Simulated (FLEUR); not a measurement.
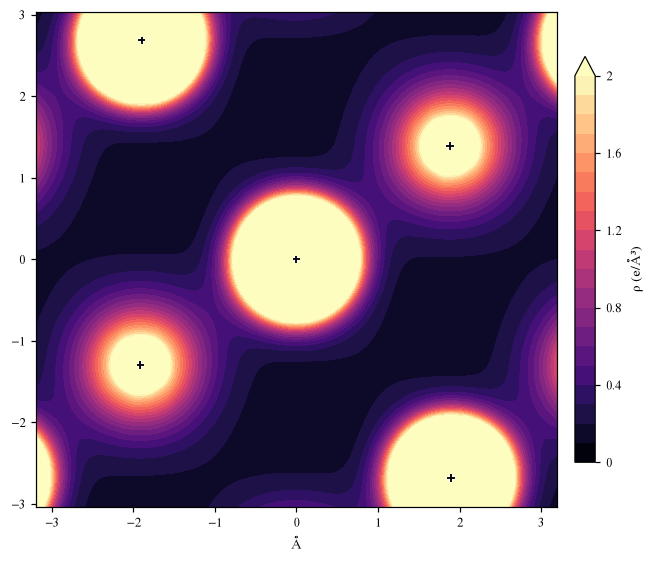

The total electron density on a plane through atoms (crosses mark nuclei in the plane).

Level of theory: Kohn-Sham DFT of a periodic cell, PBE, all-electron (FLEUR MaX-R8.1 (later development tree)).

Candidates:
A. HfC, a = 5.70 Å, b = 3.29 Å, c = 3.29 Å, α = 90.00°, β = 125.26°, γ = 90.00°. Space group P1; changed on purpose from its base cell (atoms moved at random by about 0.05 A); not relaxed (largest force 0.4 eV/Å).
B. CdS, a = 5.51 Å, b = 5.51 Å, c = 5.51 Å, α = 90.00°, β = 90.00°, γ = 90.00°. Space group Fm-3m; a cell that goes back to a database of computed crystals (as listed there, or changed since), not necessarily the ambient phase.
C. Ca, a = 5.59 Å, b = 5.59 Å, c = 5.59 Å, α = 90.00°, β = 90.00°, γ = 90.00°. Space group Fm-3m.

Question: Which system is this?

Answer: Candidate A: HfC on the (010) plane of the standardised cell, which holds Hf and C. Hf–C (2.31 Å): the density is about 0.49 e/Å³ at the midpoint. Hf–C (2.34 Å): ρ at the midpoint is about 0.46 e/Å³.

Timing: 3 timed runs behind this (PBE single point) took 28 s to 28 min of wall time each, on one thread of various Arm Neoverse and Intel Xeon processors. Launch command: `inpgen -f crystal.txt -profile fastHighL; fleur_MPI`. The hosts were shared with other jobs.
